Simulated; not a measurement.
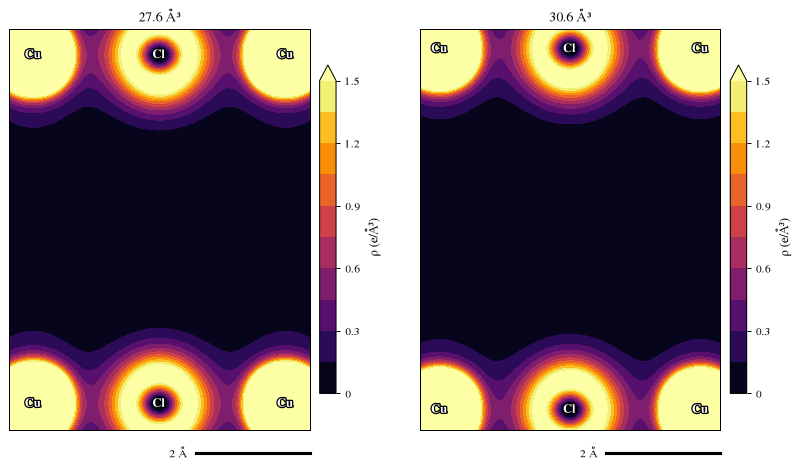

CuCl2. The valence charge density (pseudo) of cells scaled evenly to different volumes (given per atom above each panel), on the (101) plane of each (indices in the axes of the cell below), at one length scale and on one colour scale.

A structure from a database of computed crystals, not necessarily the ambient phase.

Level of theory: Kohn-Sham DFT of a periodic cell, PBE, built-in PAW.

The largest cell:

```
CELL_PARAMETERS angstrom
4.58014 0.00000 0.00000
0.00000 4.58014 0.00000
0.00000 0.00000 4.37453
ATOMIC_POSITIONS crystal
Cu 0.00000 0.00000 0.00000
Cl 0.00000 0.50000 0.00000
Cl 0.50000 0.00000 0.00000
```

| volume (Å³/atom) | Cu–Cl contact in the plane (Å) | ρ at its midpoint (e/Å³) | pressure (GPa) | 
| --- | --- | --- | --- |
| 27.65 | 2.214 | 0.568 | 2.9 | 
| 30.00 | 2.275 | ? | ? | 
| 30.59 | 2.290 | 0.488 | −0.9 | 

**Estimate the missing row, and compare with the calculation.**

Over the known rows ln ρ falls by 2.00 per Å of Cu–Cl distance (the line through the two), which gives 0.503 e/Å³ at 2.275 Å; the calculation gives 0.502 e/Å³. For the pressure, a straight line in volume between the neighbouring rows gives −0.1 GPa; the calculation gives −0.4.

Cost: 3 timed runs behind this (PBE single point; inputs of 3 atoms) took 2.6 to 2.8 s of wall time each, on 2 threads of Arm Neoverse V2. Launch command: `dft run input.yaml --threads 2 --pin off --max-ram 5120MiB --backend cpu --events-out ev --progress --plain --runs-dir out`. The hosts were shared with other jobs. The program was a development build.
